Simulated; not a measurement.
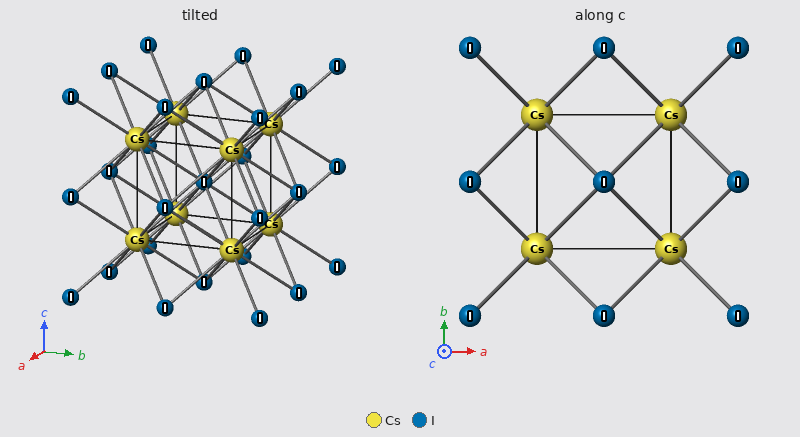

Drawn in the ball-and-stick manner and seen slightly off an axis and along the c axis. The parallelepiped is the unit cell. A few atoms beyond the faces are included.

CsI, a = 4.57 Å, b = 4.57 Å, c = 4.66 Å, α = 90.00°, β = 90.00°, γ = 90.00°.

Results below were computed with an electronic-structure code, DFT LDA, scalar-relativistic, plane waves, PAW; the settings were a cutoff energy of 420 eV, Brillouin-zone sampling on a 6×6×6 mesh, Gaussian smearing of 0.05 eV, no spin polarisation.

Question: Predict the gap.

Answer: An insulator at this level, with a gap of 3.43 eV on the k-mesh (the true edges may lie between mesh points, so the gap can be somewhat smaller).

Question: Under what pressure is the structure?

Answer: The computed pressure is -1.6 GPa (stretched: it would shrink).

The structure comes from a structure as deposited in the Crystallography Open Database. The cell was then strained or its atoms displaced on purpose. A calculation with the program used it as input.

Run time: the LDA single point behind this (2 atoms in its input) took 7.6 s of wall time on one thread (processor not recorded). Launch command: `dft run input.yaml --threads 1 --pin off --max-ram 1228MiB --backend cpu --events-out ev --progress --plain --runs-dir out`. The program was a development build.
